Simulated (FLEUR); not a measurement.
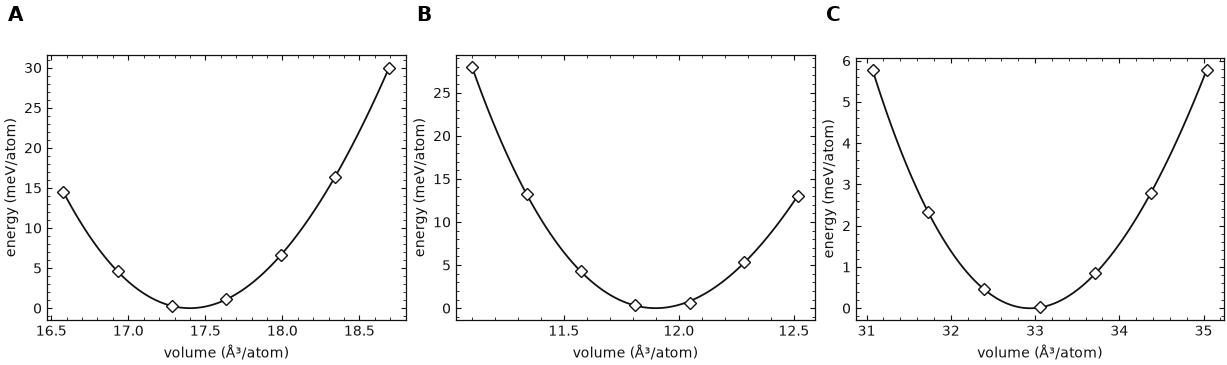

Each panel shows the energy against volume for one of these solids: Cu, Fm-3m (No. 225); KBr, Pm-3m (No. 221); Ti, P6_3/mmc (No. 194).

Calculation (FLEUR MaX-R8.1 (later development tree)): all-electron LAPW DFT, no spin polarisation; energies at scaled volumes of the given cell, shape and fractions fixed, counted from the fit's minimum, third-order Birch-Murnaghan fit. Level: PBE.

Which panel belongs to which solid?

A is Ti (energy from 0.28 meV/atom to 30.02 meV/atom, V0 17.4 Å³/atom, B0 111 GPa); B is Cu (energy from 0.34 meV/atom to 27.92 meV/atom, V0 11.9 Å³/atom, B0 145 GPa); C is KBr (energy from 0.02 meV/atom to 5.78 meV/atom, V0 32.94 Å³/atom, B0 15.6 GPa).

For Ti, limits of the calculation: the atomic fractions, and in a volume scan the shape, are frozen while scaling, which makes layered, chain and framework solids too stiff.
